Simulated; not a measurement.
# Run report: Ga$_{23}$Sb$_{24}$P, single-point calculation (part 2 of 2)

Ga$_{23}$Sb$_{24}$P (defect cell, 48 atoms in the cell); DFT PBE, scalar-relativistic, plane waves, PAW, spin-polarised; cutoff 420 eV, 1×1×1 k-mesh, Gaussian smearing of 0.05 eV, collinear spins. The structure derives from a Materials Project entry.

## Output, continued
```
Per-site moments (μB) at R_I (Å): [(4.781174440131271e-6, 1.0788438104303444), (4.6971060607089376e-7, 1.0847466820827358), (3.191192663517832e-7, 1.084729534291038), (5.618586165283676e-7, 1.095485540407276), (6.581639123599931e-7, 1.0865483377307752), (2.0951274817793633e-7, 1.080555536434486), (5.299374385515215e-7, 1.081886223386284), (5.249573966497715e-7, 1.082297968842362), (6.509932853591081e-7, 1.0865577124651893), (2.0213276168820226e-7, 1.0801057695520953), (5.389936913471781e-7, 1.0945466923780574), (3.192496997260833e-7, 1.0845616350715972), (5.349210214269509e-6, 1.0960210224113884), (3.6406580344425016e-6, 1.0832867394506838), (4.226686372280708e-6, 1.0836868737099608), (4.828796074384098e-6, 1.0836716324733051), (4.375114354849956e-6, 1.0832457428917772), (3.894323439824564e-6, 1.0856219984639401), (4.306234224869594e-6, 1.083658408553118), (4.309087570632753e-6, 1.0837149428837471), (4.3859010922361544e-6, 1.0833800768905981), (3.908744638616049e-6, 1.0851767797021767), (4.858804336337323e-6, 1.083840338332508), (4.223090727596482e-6, 1.0843343965159442), (4.8247311389198064e-6, 1.0960210224113884), (5.138257915258988e-6, 1.0832867394506838), (5.038320215404344e-6, 1.0836868737099608), (5.2256623290686485e-6, 1.0836716324733051), (4.744238407044405e-6, 1.0832457428917772), (4.817194030687153e-6, 1.0856219984639401), (4.890375796609832e-6, 1.083658408553118), (4.895859777480115e-6, 1.0837149428837471), (4.757488695240265e-6, 1.0833800768905981), (4.811359344929913e-6, 1.0851767797021767), (5.23588631173694e-6, 1.083840338332508), (5.014981158876503e-6, 1.0843343965159442), (2.7686888718583114e-6, 1.0847466820827358), (3.7092073870202045e-6, 1.0788438104303444), (1.6754365780429272e-6, 1.0891019894815874), (2.3068237575347334e-6, 1.084729534291038), (2.298744735271687e-6, 1.080555536434486), (2.099981537096893e-6, 1.0865483377307752), (1.4516738199550138e-6, 1.082297968842362), (1.4334943340680234e-6, 1.081886223386284), (2.2865003009916247e-6, 1.0801057695520953), (2.128771400082047e-6, 1.0865577124651893), (2.284131921485745e-6, 1.0845616350715972), (1.7992630441842894e-6, 1.0908539384320122)]
Free energy (F): -243397.966240 eV
Harris-Foulkes:  -243397.966240 eV  (|F-HF|=2.33e-10)
Internal energy: -243397.924199 eV  (E = F + TS)
E sigma→0 (E₀):  -243397.945219 eV
Entropy (-TS):   -0.042040 eV (-0.876 meV/atom)
Fermi energy:    7.688605 eV
--- Per-component energies (eV) ---
  E_band       = -6259.197388
  E_kinetic    = 7704.797565
  E_local      = -92766.166262  (includes V_loc(G=0)·N_el)
  E_nonlocal   = 18497.439353
  E_hartree    = 42675.828842
  E_xc         = -4969.142989
  E_vxc        = -3698.776162  (∫ρ·V_xc dr)
  E_paw        = -156128.046250  (= ΣΔE_a)
  E_vpaw       = -21348.147855  (= ΣTr[D̂ρ^β])
  E_aug_tail   = -0.002598  (compensation charges beyond the density's cutoff)
  E_ewald      = -58412.631860
  E_smearing   = -0.042040  (= −TS)
  E_closure    = -0.000000  (closes the sum)
  Σ components = -243397.966240   (vs F -243397.966240, Δ=0.00e0)
--- Forces (eV/Å), atoms counted from 1 ---
  atom   1  P     -0.03489301     0.00045423     0.02506764
  atom   2  Ga    -0.01541435     0.00980934    -0.00770323
  atom   3  Ga    -0.01033184     0.01638802    -0.00270350
  atom   4  Ga    -0.00745873    -0.00039636    -0.00399461
  atom   5  Ga     0.00046999     0.00325490    -0.01249623
  atom   6  Ga    -0.01225199    -0.00269566     0.00695512
  atom   7  Ga     0.00211219     0.00799388     0.00371115
  atom   8  Ga    -0.01262992    -0.00322022     0.00419450
  atom   9  Ga     0.00170158     0.00327174    -0.01393406
  atom  10  Ga     0.00006409     0.00729583     0.00493938
  atom  11  Ga    -0.00161049     0.01634088    -0.00255104
  atom  12  Ga    -0.01562226     0.00273310     0.00137195
  atom  13  Ga     0.00403996    -0.00461044    -0.02573572
  atom  14  Ga     0.00887161    -0.00486564     0.04159904
  atom  15  Ga    -0.01289430    -0.00890380     0.01994147
  atom  16  Ga     0.01732136     0.00208977    -0.00677199
  atom  17  Ga     0.00592329     0.00130829    -0.01477795
  atom  18  Ga     0.00842974    -0.02076383     0.01502605
  atom  19  Ga     0.01719428    -0.00353386     0.00690487
  atom  20  Ga     0.00801514    -0.01347120     0.00197289
  atom  21  Ga     0.00175122    -0.01551111    -0.01222280
  atom  22  Ga     0.01797145    -0.00153174     0.02204730
  atom  23  Ga     0.00225285    -0.02422230    -0.01141077
  atom  24  Ga     0.00864314     0.00977679    -0.00660836
  atom  25  Sb    -0.00487764     0.01971199    -0.00900322
  atom  26  Sb     0.00275147    -0.00219583     0.01322201
  atom  27  Sb     0.02076455     0.00086487    -0.00510869
  atom  28  Sb    -0.01186786     0.00584289    -0.00292079
  atom  29  Sb     0.00517716     0.00306993     0.00338280
  atom  30  Sb    -0.02078938     0.00251106    -0.00707946
  atom  31  Sb    -0.01087247     0.00422046    -0.00068376
  atom  32  Sb    -0.00755614     0.00583535    -0.00817294
  atom  33  Sb    -0.01302232    -0.00718475     0.00666049
  atom  34  Sb     0.00836306     0.01642083     0.00066476
  atom  35  Sb    -0.02033546     0.02221687    -0.00976970
  atom  36  Sb    -0.00165353    -0.00115512    -0.01134242
  atom  37  Sb     0.01014420    -0.00917281     0.00745480
  atom  38  Sb     0.00069929    -0.00166604    -0.00478952
  atom  39  Sb     0.04647507     0.02938107    -0.01614040
  atom  40  Sb     0.01023433    -0.00810071     0.00465117
  atom  41  Sb     0.00317037    -0.00123923    -0.00198117
  atom  42  Sb    -0.00197025    -0.01025453     0.00246382
  atom  43  Sb     0.00102390    -0.00509233    -0.00139019
  atom  44  Sb    -0.00148297     0.00024020    -0.00119710
  atom  45  Sb     0.00129850     0.00249146    -0.01053750
  atom  46  Sb     0.00909468    -0.01062861    -0.00640703
  atom  47  Sb     0.00324163     0.00333931     0.01051227
  atom  48  Sb    -0.00967670    -0.03644069     0.01467122
  max |Σ_I F_I| component: 1.95e-5 eV/Å
--- Band table (eV) ---
  k-point 0 ↑: bands = ["-21.5684", "-21.5352", "-21.5280", "-21.4989", "-21.4769", "-21.4744", "-21.4635", "-21.4615", "-21.4450", "-21.4444", ... 189 levels left out ..., "-7.3359", "-7.3346", "-7.3333", "-7.3320", "-7.3249", "-7.3248", "-7.3231", "-7.3230", "-7.3173", "-7.3161", "-7.3148", "-7.3138", "-7.3114", "-7.3105", "-7.3077", "-7.3068", "-7.3053", "-7.3046", "-7.2990", "-7.2980", "-7.2966", "-7.2954", "-7.2712", "-7.2699", "-7.2682", "-7.2669", "-7.1928", "-7.1922", "-7.1907",
      "-7.1902", "-7.1877", "-7.1872", "-7.1510", "-7.1507", "-7.1469", "-7.1465", "-4.5659", "-3.6313", "-3.1329", "-2.9983", "-2.6682", "-2.6612", "-2.5768", "-2.5422", "-2.5312", "-2.5176", "-2.5072", "-2.3005", "-2.2837", "-2.0300", "-1.9663", "-1.9187", "-1.8808", "-1.7464", "-1.7237", "-1.7230", "-1.6995", "-1.6757", "-1.6288", "-1.4428", "-0.6688", "0.9020", "1.0885", "1.1177", "1.1448", "1.1627", "1.2238", "1.2944", "1.2997",
      "1.3808", "1.4021", "1.4478", "1.8081", "2.1212", "2.2909", "2.3398", "2.4044", "2.4131", "2.4638", "2.4677", "2.4831", "3.3064", "3.3075", "3.5608", "3.6831", "3.7061", "3.8844", "3.9081", "4.3585", "4.3842", "4.4447", "4.7761", "4.7911", "4.8166", "4.9467", "4.9504", "4.9990", "5.0423", "5.1534", "5.2242", "5.3090", "5.3304", "5.3612", "5.3976", "5.4043", "5.4053", "5.4236", "5.4980", "5.5017",
      "5.5069", "5.5323", "5.5332", "5.5611", "5.5783", "5.5873", "5.5909", "5.5932", "5.6057", "5.6621", "5.6652", "5.6728", "5.6769", "6.2445", "6.3078", "6.3660", "6.4106", "6.4125", "6.4661", "6.4944", "7.2121", "7.4574", "7.5999", "7.6598", "7.7167", "8.1648", "8.2990", "8.3329", "8.4218", "8.4382", "9.0097", "9.1065", "9.1915", "9.3216", "9.4486", "9.5698", "9.5804", "9.6819", "9.7141", "9.7521",
      "9.7935", "9.8023", "9.8205", "9.8385", "9.8441", "9.8656", "9.9195", "9.9566", "9.9889", "10.0450", "10.0869", "10.2771", "10.4589", "10.5491", "10.6615", "10.6987", "10.7893", "10.8307", "10.8563", "10.9146", "10.9220", "10.9344", "10.9612", "10.9753", "11.0665", "11.2482", "11.2894", "11.4539", "11.5579", "11.5756", "11.6065", "11.7224", "11.7314", "11.9208", "11.9275", "11.9437", "11.9695", "11.9786", "12.0083", "12.0383",
      "12.0417", "12.0483", "12.0651", "12.1689", "12.1890", "12.4051", "12.5003", "12.5113", "12.6834", "12.7189", "12.8053"]
  k-point 0 ↓: bands = ["-21.5684", "-21.5352", "-21.5280", "-21.4989", "-21.4769", "-21.4744", "-21.4635", "-21.4615", "-21.4450", "-21.4444", ... 189 levels left out ..., "-7.3359", "-7.3346", "-7.3333", "-7.3320", "-7.3249", "-7.3248", "-7.3231", "-7.3230", "-7.3173", "-7.3161", "-7.3148", "-7.3138", "-7.3114", "-7.3105", "-7.3077", "-7.3068", "-7.3053", "-7.3046", "-7.2990", "-7.2980", "-7.2966", "-7.2954", "-7.2712", "-7.2699", "-7.2682", "-7.2669", "-7.1928", "-7.1922", "-7.1907",
      "-7.1902", "-7.1877", "-7.1872", "-7.1510", "-7.1507", "-7.1469", "-7.1465", "-4.5659", "-3.6313", "-3.1329", "-2.9983", "-2.6682", "-2.6612", "-2.5768", "-2.5422", "-2.5312", "-2.5175", "-2.5072", "-2.3005", "-2.2837", "-2.0300", "-1.9663", "-1.9187", "-1.8808", "-1.7464", "-1.7236", "-1.7230", "-1.6995", "-1.6757", "-1.6288", "-1.4428", "-0.6688", "0.9020", "1.0885", "1.1177", "1.1448", "1.1627", "1.2238", "1.2944", "1.2997",
      "1.3808", "1.4021", "1.4478", "1.8081", "2.1212", "2.2909", "2.3398", "2.4044", "2.4131", "2.4638", "2.4678", "2.4831", "3.3064", "3.3075", "3.5608", "3.6831", "3.7061", "3.8844", "3.9081", "4.3585", "4.3842", "4.4447", "4.7761", "4.7911", "4.8166", "4.9467", "4.9505", "4.9991", "5.0423", "5.1534", "5.2242", "5.3090", "5.3304", "5.3612", "5.3976", "5.4043", "5.4053", "5.4236", "5.4980", "5.5017",
      "5.5069", "5.5323", "5.5332", "5.5611", "5.5783", "5.5873", "5.5909", "5.5932", "5.6058", "5.6621", "5.6652", "5.6728", "5.6769", "6.2445", "6.3078", "6.3660", "6.4106", "6.4125", "6.4661", "6.4944", "7.2121", "7.4574", "7.5999", "7.6598", "7.7167", "8.1648", "8.2990", "8.3329", "8.4218", "8.4382", "9.0097", "9.1065", "9.1915", "9.3216", "9.4486", "9.5698", "9.5804", "9.6819", "9.7141", "9.7521",
      "9.7935", "9.8024", "9.8205", "9.8385", "9.8441", "9.8656", "9.9196", "9.9566", "9.9889", "10.0450", "10.0869", "10.2771", "10.4589", "10.5491", "10.6615", "10.6987", "10.7893", "10.8308", "10.8563", "10.9146", "10.9220", "10.9344", "10.9612", "10.9753", "11.0665", "11.2482", "11.2894", "11.4539", "11.5579", "11.5756", "11.6065", "11.7224", "11.7315", "11.9208", "11.9275", "11.9437", "11.9695", "11.9786", "12.0083", "12.0384",
      "12.0417", "12.0483", "12.0651", "12.1689", "12.1890", "12.4051", "12.5003", "12.5114", "12.6834", "12.7189", "12.8053"]
--- Löwdin populations: 48 sites ---
  site symbol       q [e]    m [muB]
     0      P      5.1374     0.0000
     1     Ga     13.2929     0.0000
     2     Ga     13.3023     0.0000
     3     Ga     13.3003     0.0000
     4     Ga     13.3166     0.0000
     5     Ga     13.2985     0.0000
     6     Ga     13.2977     0.0000
     7     Ga     13.2975     0.0000
     8     Ga     13.3166     0.0000
     9     Ga     13.2987     0.0000
    10     Ga     13.3005     0.0000
    11     Ga     13.3025     0.0000
    12     Ga     13.3002     0.0000
    13     Ga     13.3058     0.0000
    14     Ga     13.3061     0.0000
    15     Ga     13.3046     0.0000
    16     Ga     13.2947     0.0000
    17     Ga     13.2974     0.0000
    18     Ga     13.2968     0.0000
    19     Ga     13.2968     0.0000
    20     Ga     13.2948     0.0000
    21     Ga     13.2977     0.0000
    22     Ga     13.3047     0.0000
    23     Ga     13.3064     0.0000
    24     Sb     14.6239     0.0000
    25     Sb     14.6668     0.0000
    26     Sb     14.6599     0.0000
    27     Sb     14.6611     0.0000
    28     Sb     14.6637     0.0000
    29     Sb     14.6663     0.0000
    30     Sb     14.6638     0.0000
    31     Sb     14.6638     0.0000
    32     Sb     14.6638     0.0000
    33     Sb     14.6662     0.0000
    34     Sb     14.6608     0.0000
    35     Sb     14.6601     0.0000
    36     Sb     14.6581     0.0000
    37     Sb     14.6395     0.0000
    38     Sb     14.6421     0.0000
    39     Sb     14.6645     0.0000
    40     Sb     14.6654     0.0000
    41     Sb     14.6784     0.0000
    42     Sb     14.6708     0.0000
    43     Sb     14.6704     0.0000
    44     Sb     14.6651     0.0000
    45     Sb     14.6781     0.0000
    46     Sb     14.6642     0.0000
    47     Sb     14.6416     0.0000
  spilling = 0.001617 (of n_electrons = 664.000000)
--- Bader charges: 48 sites ---
  site symbol  charge [e]  shift [e]    m [muB]
     0      P     -0.4378     0.0012     0.0000
     1     Ga      0.3273     0.0006     0.0000
     2     Ga      0.3072     0.0006     0.0000
     3     Ga      0.3120     0.0005     0.0000
     4     Ga      0.2840     0.0004     0.0000
     5     Ga      0.3188     0.0006     0.0000
     6     Ga      0.3203     0.0006     0.0000
     7     Ga      0.3203     0.0006     0.0000
     8     Ga      0.2839     0.0004     0.0000
     9     Ga      0.3188     0.0006     0.0000
    10     Ga      0.3119     0.0005     0.0000
    11     Ga      0.3072     0.0006     0.0000
    12     Ga      0.3223     0.0006     0.0000
    13     Ga      0.3145     0.0006     0.0000
    14     Ga      0.3147     0.0006     0.0000
    15     Ga      0.3192     0.0006     0.0000
    16     Ga      0.3263     0.0006     0.0000
    17     Ga      0.3273     0.0006     0.0000
    18     Ga      0.3260     0.0006     0.0000
    19     Ga      0.3261     0.0006     0.0000
    20     Ga      0.3261     0.0006     0.0000
    21     Ga      0.3274     0.0006     0.0000
    22     Ga      0.3190     0.0006     0.0000
    23     Ga      0.3147     0.0006     0.0000
    24     Sb     -0.1064     0.0002     0.0000
    25     Sb     -0.3292     0.0006     0.0000
    26     Sb     -0.3239     0.0006     0.0000
    27     Sb     -0.3253     0.0006     0.0000
    28     Sb     -0.3240     0.0006     0.0000
    29     Sb     -0.3316     0.0006     0.0000
    30     Sb     -0.3297     0.0006     0.0000
    31     Sb     -0.3296     0.0006     0.0000
    32     Sb     -0.3240     0.0006     0.0000
    33     Sb     -0.3316     0.0006     0.0000
    34     Sb     -0.3252     0.0006     0.0000
    35     Sb     -0.3241     0.0006     0.0000
    36     Sb     -0.3173     0.0006     0.0000
    37     Sb     -0.0798     0.0000     0.0000
    38     Sb     -0.0925     0.0001     0.0000
    39     Sb     -0.3031     0.0005     0.0000
    40     Sb     -0.3279     0.0006     0.0000
    41     Sb     -0.3271     0.0006     0.0000
    42     Sb     -0.3175     0.0006     0.0000
    43     Sb     -0.3172     0.0006     0.0000
    44     Sb     -0.3278     0.0006     0.0000
    45     Sb     -0.3269     0.0006     0.0000
    46     Sb     -0.3028     0.0005     0.0000
    47     Sb     -0.0924     0.0001     0.0000
  estimated error of the sums over rays = 4.4e-4 e
```

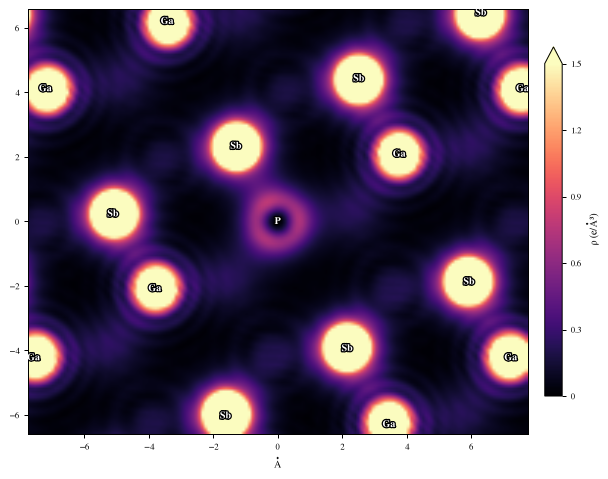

Valence pseudo-density on the (11̄0) plane of the calculation cell. The section cuts through P, Ga and Sb sites. Ga–Sb (2.69 Å): the density is about 0.42 e/Å³ at the midpoint, with its minimum of 0.34 e/Å³ about 1.0 Å from Ga. Sb–P (2.66 Å): the density is about 0.43 e/Å³ at the midpoint. Ga–Sb (2.69 Å): ρ at the midpoint is about 0.42 e/Å³, with its minimum of 0.34 e/Å³ about 1.0 Å from Ga. Away from the nuclei the density in this plane falls to 0.01 e/Å³ at its lowest. The fields are those of the smooth PAW valence density.

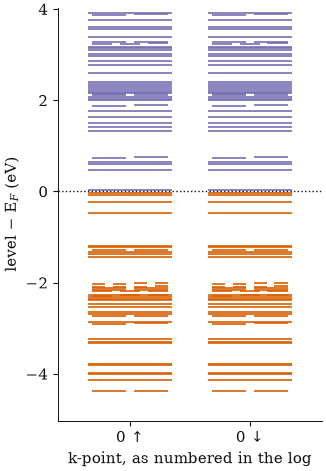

Kohn–Sham levels near the Fermi level (dotted) at the few k-points that the log prints; levels within 0.02 eV of each other stand side by side. Among these points the highest filled and lowest empty levels are 0.06 eV apart, which is the gap on the mesh.

The run behind this (48 atoms in its input) needed 86 s (wall time) on 8 threads of Arm Neoverse V2, with a peak memory of 3.1 GiB. Command: `dft run input.yaml --threads 8 --pin off --max-ram 16384MiB --backend cpu --events-out ev --progress --plain --runs-dir out`. The host was shared, so the time is rough. The program was a development build.
